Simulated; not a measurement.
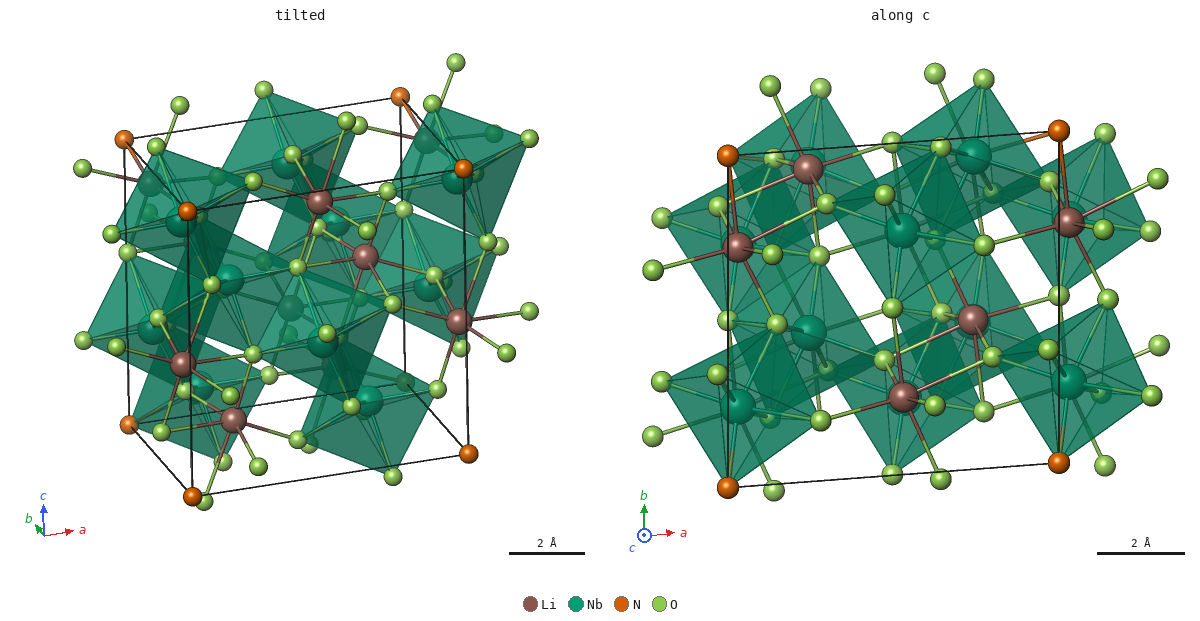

This polyhedral model is shown slightly off an axis and along the c axis. The simulation cell is outlined; an atom on or near a face, edge or corner is repeated at each equivalent position. A few atoms beyond the faces are included. Cell: a = 7.739 Å, b = 7.739 Å, c = 7.739 Å, α = 85.34°, β = 85.34°, γ = 85.34°.

The compound is Li₈Nb₈NO₂₃. No symmetry beyond translations is left (P1). Cell content 8 Li, 8 Nb, 1 N, 23 O; Z = 1. N bonds to two Li and two Nb (about 2.2 to 2.3 Å to Li, 2.0 to 2.1 Å to Nb). About every O there are two Li and two Nb (about 2.1 to 2.4 Å to Li, 1.9 to 2.3 Å to Nb). Not all metal-metal contacts are counted. With all bonds counted the structure is a three-dimensional framework. Leaving out the bonds to Li, what remains is Nb8NO23 layers parallel to (111).

The structure comes from a structure listed in the Materials Project, repeated into a supercell with a point defect put in. The atoms were relaxed in a fixed cell with the program, DFT PBE, scalar-relativistic, plane waves, PAW.

Cost: the PBE relaxation behind this (40 atoms in its input) took 2.3 min on 4 threads of Intel Xeon 6975P-C (Granite Rapids), with a peak memory of 2.1 GiB. Launch command: `dft run input.yaml --threads 4 --pin off --max-ram 10240MiB --backend cpu --events-out ev --progress --plain --runs-dir out`. The host was shared, and the program was a development build.
